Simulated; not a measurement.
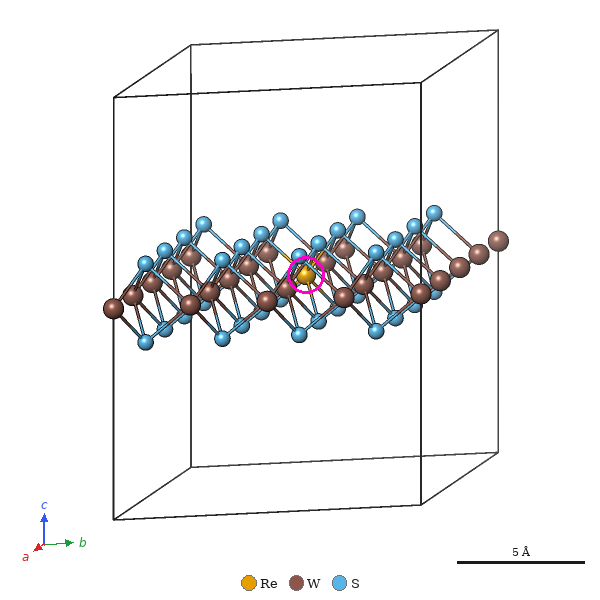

Crystal structure, ball-and-stick style, seen slightly off an axis. The wireframe shows the supercell. The host is WS₂, in a cell of 48 sites, and the cell carries a charge of +1. A ring marks the defect's site.

Q: Spot the defect.

A: Rhenium on a tungsten site (a substitutional impurity). It is bonded to six S in a trigonal prismatic arrangement at about 2.4 Å. Some metal-metal contacts may not be counted.

Method used: DFT PBE+D3(BJ), scalar-relativistic, plane waves, PAW. It ran with plane waves to 420 eV, k-points on a 1×1×1 grid, Gaussian smearing of 0.01 eV, collinear spins.

Q: Does a spin moment come with the defect?

A: No net moment in this solution.

The atoms were relaxed in the host's cell with DFT PBE+D3(BJ), scalar-relativistic, plane waves, PAW.

Time and hardware: a run of the PBE+D3(BJ) relaxation behind this (48 atoms in its input) took 2 min on 4 threads of Arm Neoverse V2, with a peak memory of 3.7 GiB. The machine was shared with other jobs. The program was a development build.
